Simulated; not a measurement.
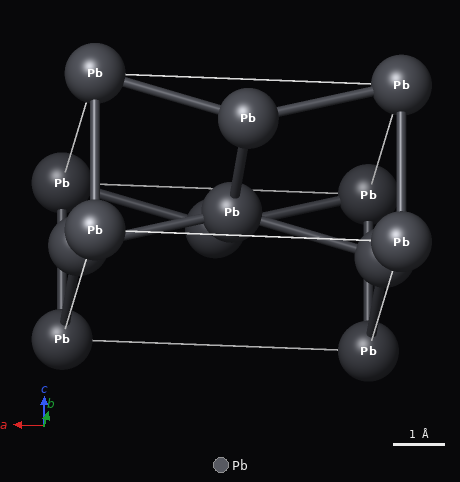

Reference structure: a symmetric starting cell of Pb (made from another compound by putting Pb in place of Sn). The picture is a ball-and-stick view of the conventional cell (2 times the calculation's cell), seen from a free direction. Lengths and directions refer to the drawn axes.

Level of theory: DFT PBEsol, scalar-relativistic, plane waves, PAW. Settings: plane-wave cutoff 420 eV; k-point mesh 14 × 14 × 14; occupations gaussian; smearing width 0.1 eV; no spin polarisation.

Change: The cell is strained by +10.3 % along c and +1.3 % across it (volume +13.2 %), the atoms keeping their fractional coordinates. No relaxation follows. The starting cell wasn't computed here and needn't be at equilibrium, so the pressure needn't be due to the change alone.

What does the calculation give for the changed structure?

Answer. The pressure is −2.8 GPa (not all of it need come from the change, since the unchanged cell can be under pressure at this level too). The principal stresses (compression positive) are −4.6 GPa along c and −1.9 GPa across it. All forces vanish by symmetry. Among the bonded contacts that change: Pb–Pb 3.295 → 3.635 Å, Pb–Pb 3.139 → 3.200 Å. The space group stays I4_1/amd (No. 141).

The changed structure in the same view:

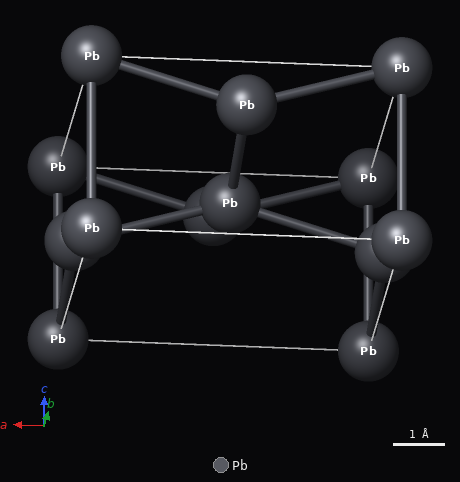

The PBEsol single point behind this (2 atoms in its input) took 23 s of wall time on one thread (processor not recorded). The program was a development build.
